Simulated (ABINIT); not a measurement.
**AgCl: dielectric calculation (part 2 of 2)**

Continued. System: AgCl (Fm-3m, 2 atoms in the cell). Method: Kohn-Sham DFT of a periodic cell, PBE, PseudoDojo NC SR PBE v0.4.1 standard, no spin polarisation (ABINIT 10.8.3); cutoff 1088.46 eV, 4×4×4 k-mesh, fixed occupations. The structure derives from an entry of the Crystallography Open Database.

Geometry of the input (Å; fractional positions):
```
0.0000  2.7350  2.7350
2.7350  0.0000  2.7350
2.7350  2.7350  0.0000
Ag 0.0000  0.0000  0.0000
Cl 0.5000  0.5000  0.5000
```

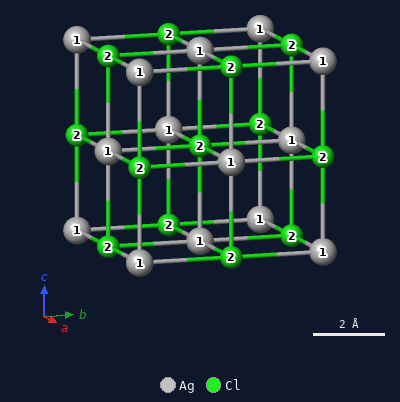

Fig. 1: The input geometry (ball-and-stick view of the cell 4 times as large as that of the calculation, set on its symmetry axes, seen slightly off an axis; atoms are numbered from 1 in the order of the input).

Log, continued
```
================================================================================

--------------------------------------------------------------------------------
 Perturbation wavevector (in red.coord.)   0.000000  0.000000  0.000000
 Perturbation : derivative vs k along direction   1
 The set of symmetries contains only one element for this perturbation.
 symkpt : not enough symmetry to change the number of k points.

--------------------------------------------------------------------------------

--------------------------------------------------------------------------------

 Initialisation of the first-order wave-functions :
  ireadwf=   0

--- !BeginCycle
iteration_state: {dtset: 2, }
solver: {iscf: -3, nstep: 80, nline: 4, wfoptalg: 0, }
tolerances: {tolwfr: 1.00E-18, }
...

     iter   2DEtotal(Ha)        deltaE(Ha) residm    vres2
-ETOT  1  -28.849541183892     -2.885E+01 5.174E-01 0.000E+00
 ETOT  2  -29.109221713980     -2.597E-01 2.320E-02 0.000E+00
 ETOT  3  -29.119804645131     -1.058E-02 2.118E-03 0.000E+00
 ETOT  4  -29.120463330566     -6.587E-04 1.505E-04 0.000E+00
 ETOT  5  -29.120512241350     -4.891E-05 1.647E-05 0.000E+00
 ETOT  6  -29.120516224931     -3.984E-06 1.538E-06 0.000E+00
 ETOT  7  -29.120516571918     -3.470E-07 1.583E-07 0.000E+00
 ETOT  8  -29.120516603631     -3.171E-08 1.725E-08 0.000E+00
 ETOT  9  -29.120516606640     -3.009E-09 1.604E-09 0.000E+00
 ETOT 10  -29.120516606934     -2.938E-10 2.010E-10 0.000E+00
 ETOT 11  -29.120516606963     -2.930E-11 1.744E-11 0.000E+00
 ETOT 12  -29.120516606966     -2.995E-12 2.400E-12 0.000E+00
 ETOT 13  -29.120516606967     -4.619E-13 2.070E-13 0.000E+00
 ETOT 14  -29.120516606967      1.776E-14 2.922E-14 0.000E+00
 ETOT 15  -29.120516606967     -3.553E-15 2.512E-15 0.000E+00
 ETOT 16  -29.120516606967      3.553E-14 3.613E-16 0.000E+00
 ETOT 17  -29.120516606967      7.105E-15 3.106E-17 0.000E+00
 ETOT 18  -29.120516606967      1.066E-14 4.523E-18 0.000E+00
 ETOT 19  -29.120516606967     -2.842E-14 9.990E-19 0.000E+00

 At SCF step   19   max residual=  9.99E-19 < tolwfr=  1.00E-18 =>converged.
================================================================================

 ----iterations are completed or convergence reached----

 Mean square residual over all n,k,spin=   52.897E-20; max=  99.895E-20
 dfpt_looppert : ek2=    5.7638404131E+01
          f-sum rule ratio=    1.0000434965E+00
 Expectation of eigenvalue derivatives (hartree) for nkpt= 128  k points:
  (in case of degenerate eigenvalues, averaged derivative)
 kpt#   1, nband= 13, wtk=  0.00781, kpt= -0.1250 -0.2500  0.0000 (reduced coord)
  -0.00001   -0.00005    0.00007    0.00010   -0.00732    0.07883   -0.15169   -0.11952
   0.06437    0.00552   -0.05612    0.18016    0.14327
 prteigrs : prtvol=0 or 1, do not print more k-points.

 2DEtotal=   -0.2912051661E+02 Ha. Also 2DEtotal=   -0.792409625075E+03 eV
    (  non-var. 2DEtotal :   -2.9120516604E+01 Ha)

--------------------------------------------------------------------------------
 Perturbation wavevector (in red.coord.)   0.000000  0.000000  0.000000
 Perturbation : derivative vs k along direction   2
 The set of symmetries contains only one element for this perturbation.
 symkpt : not enough symmetry to change the number of k points.

--------------------------------------------------------------------------------

--------------------------------------------------------------------------------

 Initialisation of the first-order wave-functions :
  ireadwf=   0

--- !BeginCycle
iteration_state: {dtset: 2, }
solver: {iscf: -3, nstep: 80, nline: 4, wfoptalg: 0, }
tolerances: {tolwfr: 1.00E-18, }
...

     iter   2DEtotal(Ha)        deltaE(Ha) residm    vres2
-ETOT  1  -28.849541183464     -2.885E+01 5.174E-01 0.000E+00
 ETOT  2  -29.109221713548     -2.597E-01 2.320E-02 0.000E+00
 ETOT  3  -29.119804644699     -1.058E-02 2.118E-03 0.000E+00
 ETOT  4  -29.120463330134     -6.587E-04 1.505E-04 0.000E+00
 ETOT  5  -29.120512240918     -4.891E-05 1.647E-05 0.000E+00
 ETOT  6  -29.120516224499     -3.984E-06 1.538E-06 0.000E+00
 ETOT  7  -29.120516571485     -3.470E-07 1.583E-07 0.000E+00
 ETOT  8  -29.120516603199     -3.171E-08 1.725E-08 0.000E+00
 ETOT  9  -29.120516606208     -3.009E-09 1.604E-09 0.000E+00
 ETOT 10  -29.120516606502     -2.939E-10 2.010E-10 0.000E+00
 ETOT 11  -29.120516606531     -2.937E-11 1.744E-11 0.000E+00
 ETOT 12  -29.120516606534     -3.059E-12 2.400E-12 0.000E+00
 ETOT 13  -29.120516606534     -3.659E-13 2.070E-13 0.000E+00
 ETOT 14  -29.120516606534     -6.395E-14 2.922E-14 0.000E+00
 ETOT 15  -29.120516606534      7.461E-14 2.512E-15 0.000E+00
 ETOT 16  -29.120516606534     -3.197E-14 3.613E-16 0.000E+00
 ETOT 17  -29.120516606534     -5.329E-14 3.106E-17 0.000E+00
 ETOT 18  -29.120516606534      3.197E-14 4.523E-18 0.000E+00
 ETOT 19  -29.120516606534      3.553E-15 9.990E-19 0.000E+00

 At SCF step   19   max residual=  9.99E-19 < tolwfr=  1.00E-18 =>converged.
================================================================================

 ----iterations are completed or convergence reached----

 Mean square residual over all n,k,spin=   52.993E-20; max=  99.895E-20
 dfpt_looppert : ek2=    5.7638404131E+01
          f-sum rule ratio=    1.0000434965E+00
 Expectation of eigenvalue derivatives (hartree) for nkpt= 128  k points:
  (in case of degenerate eigenvalues, averaged derivative)
 kpt#   1, nband= 13, wtk=  0.00781, kpt= -0.1250 -0.2500  0.0000 (reduced coord)
  -0.00001    0.00036    0.00007    0.00006   -0.04878    0.17286    0.21876    0.17413
  -0.03992   -0.05222   -0.01411   -0.19551   -0.20880
 prteigrs : prtvol=0 or 1, do not print more k-points.

 2DEtotal=   -0.2912051661E+02 Ha. Also 2DEtotal=   -0.792409625063E+03 eV
    (  non-var. 2DEtotal :   -2.9120516604E+01 Ha)

--------------------------------------------------------------------------------
 Perturbation wavevector (in red.coord.)   0.000000  0.000000  0.000000
 Perturbation : derivative vs k along direction   3
 The set of symmetries contains only one element for this perturbation.
 symkpt : not enough symmetry to change the number of k points.

--------------------------------------------------------------------------------

--------------------------------------------------------------------------------

 Initialisation of the first-order wave-functions :
  ireadwf=   0

--- !BeginCycle
iteration_state: {dtset: 2, }
solver: {iscf: -3, nstep: 80, nline: 4, wfoptalg: 0, }
tolerances: {tolwfr: 1.00E-18, }
...

     iter   2DEtotal(Ha)        deltaE(Ha) residm    vres2
-ETOT  1  -28.849541183036     -2.885E+01 5.174E-01 0.000E+00
 ETOT  2  -29.109221713116     -2.597E-01 2.320E-02 0.000E+00
 ETOT  3  -29.119804644266     -1.058E-02 2.118E-03 0.000E+00
 ETOT  4  -29.120463329701     -6.587E-04 1.505E-04 0.000E+00
 ETOT  5  -29.120512240485     -4.891E-05 1.647E-05 0.000E+00
 ETOT  6  -29.120516224067     -3.984E-06 1.538E-06 0.000E+00
 ETOT  7  -29.120516571053     -3.470E-07 1.583E-07 0.000E+00
 ETOT  8  -29.120516602767     -3.171E-08 1.725E-08 0.000E+00
 ETOT  9  -29.120516605775     -3.009E-09 1.604E-09 0.000E+00
 ETOT 10  -29.120516606069     -2.938E-10 2.010E-10 0.000E+00
 ETOT 11  -29.120516606099     -2.933E-11 1.744E-11 0.000E+00
 ETOT 12  -29.120516606102     -2.924E-12 2.400E-12 0.000E+00
 ETOT 13  -29.120516606102     -2.629E-13 2.070E-13 0.000E+00
 ETOT 14  -29.120516606102     -1.066E-14 2.922E-14 0.000E+00
 ETOT 15  -29.120516606102     -1.279E-13 2.512E-15 0.000E+00
 ETOT 16  -29.120516606102      4.619E-14 3.613E-16 0.000E+00
 ETOT 17  -29.120516606102     -2.842E-14 3.106E-17 0.000E+00
 ETOT 18  -29.120516606102      1.421E-14 4.523E-18 0.000E+00
 ETOT 19  -29.120516606102     -2.132E-14 9.990E-19 0.000E+00

 At SCF step   19   max residual=  9.99E-19 < tolwfr=  1.00E-18 =>converged.
================================================================================

 ----iterations are completed or convergence reached----

 Mean square residual over all n,k,spin=   52.916E-20; max=  99.896E-20
 dfpt_looppert : ek2=    5.7638404131E+01
          f-sum rule ratio=    1.0000434964E+00
 Expectation of eigenvalue derivatives (hartree) for nkpt= 128  k points:
  (in case of degenerate eigenvalues, averaged derivative)
 kpt#   1, nband= 13, wtk=  0.00781, kpt= -0.1250 -0.2500  0.0000 (reduced coord)
   0.00001   -0.00016   -0.00007   -0.00008    0.02805   -0.12585   -0.03353   -0.02731
  -0.01222    0.02335    0.03511    0.00768    0.03277
 prteigrs : prtvol=0 or 1, do not print more k-points.

 2DEtotal=   -0.2912051661E+02 Ha. Also 2DEtotal=   -0.792409625051E+03 eV
    (  non-var. 2DEtotal :   -2.9120516603E+01 Ha)
================================================================================

 ---- first-order wavefunction calculations are completed ----

 Total localisation tensor (bohr^2) in cartesian coordinates
  WARNING : still subject to testing - especially symmetries.
      direction              matrix element
   alpha     beta       real part   imaginary part
     1        1       1.0077966009   -0.0000000000
     1        2       0.5038983004   -0.0000000000
     1        3       0.5038983004   -0.0000000000
     2        1       0.5038983004   -0.0000000000
     2        2       1.0077966009    0.0000000000
     2        3       0.5038983005    0.0000000000
     3        1       0.5038983004   -0.0000000000
     3        2       0.5038983005    0.0000000000
     3        3       1.0077966009    0.0000000000

 respfn : d/dk was computed, but no 2DTE, so no DDB output.

================================================================================
== DATASET  3 ==================================================================

--- !DatasetInfo
iteration_state: {dtset: 3, }
dimensions: {natom: 2, nkpt: 128, mband: 13, nsppol: 1, nspinor: 1, nspden: 1, mpw: 3353, }
cutoff_energies: {ecut:  40.0, pawecutdg:  -1.0, }
electrons: {nelect:   2.60000000E+01, charge:   0.00000000E+00, occopt:   1.00000000E+00, tsmear:   1.00000000E-02, }
meta: {optdriver: 1, rfelfd: 3, }
...

 mkfilename : getwfk/=0, take file _WFK from output of DATASET   1.

 mkfilename : getddk/=0, take file _1WF from output of DATASET   2.

 Exchange-correlation functional for the present dataset will be:
  GGA: Perdew-Burke-Ernzerhof functional - ixc=11
  J.P.Perdew, K.Burke, M.Ernzerhof, PRL 77, 3865 (1996)

 Real(R)+Recip(G) space primitive vectors, cartesian coordinates (Bohr,Bohr^-1):
 R(1)=  0.0000000  5.1684010  5.1684010  G(1)= -0.0967417  0.0967417  0.0967417
 R(2)=  5.1684010  0.0000000  5.1684010  G(2)=  0.0967417 -0.0967417  0.0967417
 R(3)=  5.1684010  5.1684010  0.0000000  G(3)=  0.0967417  0.0967417 -0.0967417
 Unit cell volume ucvol=  2.7612046E+02 bohr^3
 Angles (23,13,12)=  6.00000000E+01  6.00000000E+01  6.00000000E+01 degrees
 setup1 : take into account q-point for computing boxcut.

 getcut: wavevector=  0.0000  0.0000  0.0000  ngfft=  45  45  45
         ecut(hartree)=     40.000   => boxcut(ratio)=   2.11440
--------------------------------------------------------------------------------

 ==>  initialize data related to q vector <==

 The list of irreducible perturbations for this q vector is:
    1)    idir= 1    ipert=   4

================================================================================

 The perturbation idir=   2  ipert=   4 is
 symmetric of a previously calculated perturbation.
 So, its SCF calculation is not needed.

 The perturbation idir=   3  ipert=   4 is
 symmetric of a previously calculated perturbation.
 So, its SCF calculation is not needed.

--------------------------------------------------------------------------------
 Perturbation wavevector (in red.coord.)   0.000000  0.000000  0.000000
 Perturbation : homogeneous electric field along direction   1
 The set of symmetries contains only one element for this perturbation.
 symkpt : not enough symmetry to change the number of k points.

--------------------------------------------------------------------------------

--------------------------------------------------------------------------------

 Initialisation of the first-order wave-functions :
  ireadwf=   0

--- !BeginCycle
iteration_state: {dtset: 3, }
solver: {iscf: 7, nstep: 80, nline: 4, wfoptalg: 0, }
tolerances: {tolvrs: 1.00E-09, }
...

     iter   2DEtotal(Ha)        deltaE(Ha) residm    vres2
-ETOT  1  -95.269638053371     -9.527E+01 4.610E+00 2.328E+04
 ETOT  2  -101.79656296439     -6.527E+00 1.545E-01 4.288E+03
 ETOT  3  -103.10925155391     -1.313E+00 1.028E-02 3.207E+01
 ETOT  4  -103.12425333519     -1.500E-02 1.761E-03 2.618E+00
 ETOT  5  -103.12530530970     -1.052E-03 8.815E-05 4.664E-02
 ETOT  6  -103.12536596373     -6.065E-05 1.550E-05 1.046E-02
 ETOT  7  -103.12537290744     -6.944E-06 8.830E-07 1.040E-04
 ETOT  8  -103.12537325093     -3.435E-07 1.672E-07 1.163E-05
 ETOT  9  -103.12537327911     -2.818E-08 6.818E-09 2.434E-06
 ETOT 10  -103.12537328191     -2.793E-09 1.456E-09 9.698E-09
 ETOT 11  -103.12537328210     -1.916E-10 6.666E-11 1.373E-08
 ETOT 12  -103.12537328212     -2.341E-11 1.353E-11 1.506E-10

 At SCF step   12       vres2   =  1.51E-10 < tolvrs=  1.00E-09 =>converged.
-open ddk wf file :runo_DS2_1WF7
-open ddk wf file :runo_DS2_1WF8
-open ddk wf file :runo_DS2_1WF9
================================================================================

 ----iterations are completed or convergence reached----

 Mean square residual over all n,k,spin=   77.517E-15; max=  13.527E-12

 2DEtotal=   -0.1031253733E+03 Ha. Also 2DEtotal=   -0.280618436414E+04 eV
    (  non-var. 2DEtotal :   -1.0312537014E+02 Ha)
================================================================================

 ---- first-order wavefunction calculations are completed ----

 ==> Compute Derivative Database <==
 The violation of the charge neutrality conditions
 by the effective charges is as follows :
    atom        electric field
 displacement     direction
       1               1       -0.001129        0.000000
       1               2       -0.000000        0.000000
       1               3       -0.000000        0.000000
       2               1       -0.000000        0.000000
       2               2       -0.001129        0.000000
       2               3        0.000000        0.000000
       3               1        0.000000        0.000000
       3               2        0.000000        0.000000
       3               3       -0.001129        0.000000

 Effective charge tensors after
 imposition of the charge neutrality (if requested by user),
 and eventual restriction to some part :
   atom    displacement
         1         1    1.423074E+00   -3.412181E-15   -1.349084E-15
         1         2   -2.524003E-15    1.423074E+00    1.350931E-15
         1         3    2.524003E-15    3.412181E-15    1.423074E+00
         2         1   -1.423074E+00    3.412181E-15    1.349084E-15
         2         2    2.524003E-15   -1.423074E+00   -1.350931E-15
         2         3   -2.524003E-15   -3.412181E-15   -1.423074E+00
 Now, the imaginary part of the dynamical matrix is zeroed

  Dielectric tensor, in cartesian coordinates,
     j1       j2             matrix element
  dir pert dir pert     real part    imaginary part

   1    4   1    4         5.2341690233        -0.0000000000

   2    4   2    4         5.2341690233        -0.0000000000

   3    4   3    4         5.2341690233        -0.0000000000

  Effective charges, in cartesian coordinates,
  (from electric field response)
   if specified in the inputs, charge neutrality has been imposed
     j1       j2             matrix element
  dir pert dir pert     real part    imaginary part

   1    1   1    4         1.4230736213         0.0000000000
   1    2   1    4        -1.4230736213         0.0000000000

   2    1   2    4         1.4230736213         0.0000000000
   2    2   2    4        -1.4230736213         0.0000000000

   3    1   3    4         1.4230736213         0.0000000000
   3    2   3    4        -1.4230736213         0.0000000000

== END DATASET(S) ==============================================================
================================================================================

 -outvars: echo values of variables after computation  --------
            acell      1.8897261259E+00  1.8897261259E+00  1.8897261259E+00 Bohr
           etotal1    -1.7144744475E+02
           etotal2    -2.9120516606E+01
           etotal3    -1.0312537328E+02
            fcart1    -0.0000000000E+00 -0.0000000000E+00 -0.0000000000E+00
                      -0.0000000000E+00 -0.0000000000E+00 -0.0000000000E+00
            fcart3     0.0000000000E+00  0.0000000000E+00  0.0000000000E+00
                       0.0000000000E+00  0.0000000000E+00  0.0000000000E+00
            rprim      0.0000000000E+00  2.7350000000E+00  2.7350000000E+00
                       2.7350000000E+00  0.0000000000E+00  2.7350000000E+00
                       2.7350000000E+00  2.7350000000E+00  0.0000000000E+00
           strten1    -1.2801725611E-04 -1.2801725611E-04 -1.2801725611E-04
                       0.0000000000E+00  0.0000000000E+00  0.0000000000E+00
           strten3     0.0000000000E+00  0.0000000000E+00  0.0000000000E+00
                       0.0000000000E+00  0.0000000000E+00  0.0000000000E+00
           xangst      0.0000000000E+00  0.0000000000E+00  0.0000000000E+00
                       2.7350000000E+00  2.7350000000E+00  2.7350000000E+00
             xred      0.0000000000E+00  0.0000000000E+00  0.0000000000E+00
                       5.0000000000E-01  5.0000000000E-01  5.0000000000E-01
 Calculation completed.
```

File anaddb.abo
```
.Version 10.8.3 of ANADDB
================================================================================

 -outvars_anaddb: echo values of input variables ----------------------

 Flags :
     dieflag         2
 Miscellaneous information :
         asr         2

================================================================================

 read the DDB information and perform some checks

  ==== Info on the Cryst% object ====
 Real(R)+Recip(G) space primitive vectors, cartesian coordinates (Bohr,Bohr^-1):
 R(1)=  0.0000000  5.1684010  5.1684010  G(1)= -0.0967417  0.0967417  0.0967417
 R(2)=  5.1684010  0.0000000  5.1684010  G(2)=  0.0967417 -0.0967417  0.0967417
 R(3)=  5.1684010  5.1684010  0.0000000  G(3)=  0.0967417  0.0967417 -0.0967417
 Unit cell volume ucvol=  2.7612046E+02 bohr^3
 Angles (23,13,12)=  6.00000000E+01  6.00000000E+01  6.00000000E+01 degrees
 Time-reversal symmetry is present
 Reduced atomic positions [iatom, xred, symbol]:
    1)    0.0000000  0.0000000  0.0000000  Ag
    2)    0.5000000  0.5000000  0.5000000  Cl

 DDB file with 3 blocks has been read.

================================================================================

 Dielectric Tensor and Effective Charges

 anaddb : Zero the imaginary part of the Dynamical Matrix at Gamma,
   and impose the ASR on the effective charges

 The violation of the charge neutrality conditions
 by the effective charges is as follows :
    atom        electric field
 displacement     direction
       1               1       -0.001129        0.000000
       1               2        0.000000        0.000000
       1               3        0.000000        0.000000
       2               1        0.000000        0.000000
       2               2       -0.001129        0.000000
       2               3       -0.000000        0.000000
       3               1       -0.000000        0.000000
       3               2       -0.000000        0.000000
       3               3       -0.001129        0.000000

 Effective charge tensors after
 imposition of the charge neutrality (if requested by user),
 and eventual restriction to some part :
   atom    displacement
         1         1    1.423074E+00    2.131138E-16    2.126399E-16
         1         2    2.131138E-16    1.423074E+00   -2.135877E-16
         1         3   -2.131138E-16   -2.131138E-16    1.423074E+00
         2         1   -1.423074E+00   -2.131138E-16   -2.126399E-16
         2         2   -2.131138E-16   -1.423074E+00    2.135877E-16
         2         3    2.131138E-16    2.131138E-16   -1.423074E+00
 Now, the imaginary part of the dynamical matrix is zeroed

================================================================================

 anaddb : the run completed successfully.
```

Key numbers

| quantity | value |
| --- | --- |
| outcome | converged |
| space group (tolerance 0.01 Å) | Fm-3m (225) |
| electrons treated | 26 |
| free energy | −4665.3226 eV |
| Fermi energy of the self-consistent step | 5.003 eV |
| pressure | 3.77 GPa |
| largest force (length of the vector) | under 0.001 eV/Å |
| ε∞ (xx, yy, zz) | 5.23, 5.23, 5.23 |
| Born charges (mean of the diagonal) | Ag1 (1.42 e); Cl2 (−1.42 e) |
| hardware | 1 thread of Arm Neoverse V1, 24 GiB of memory available, shared host |

Remarks

The k-point mesh may be coarse for a cell of this size, so the results may not be converged.
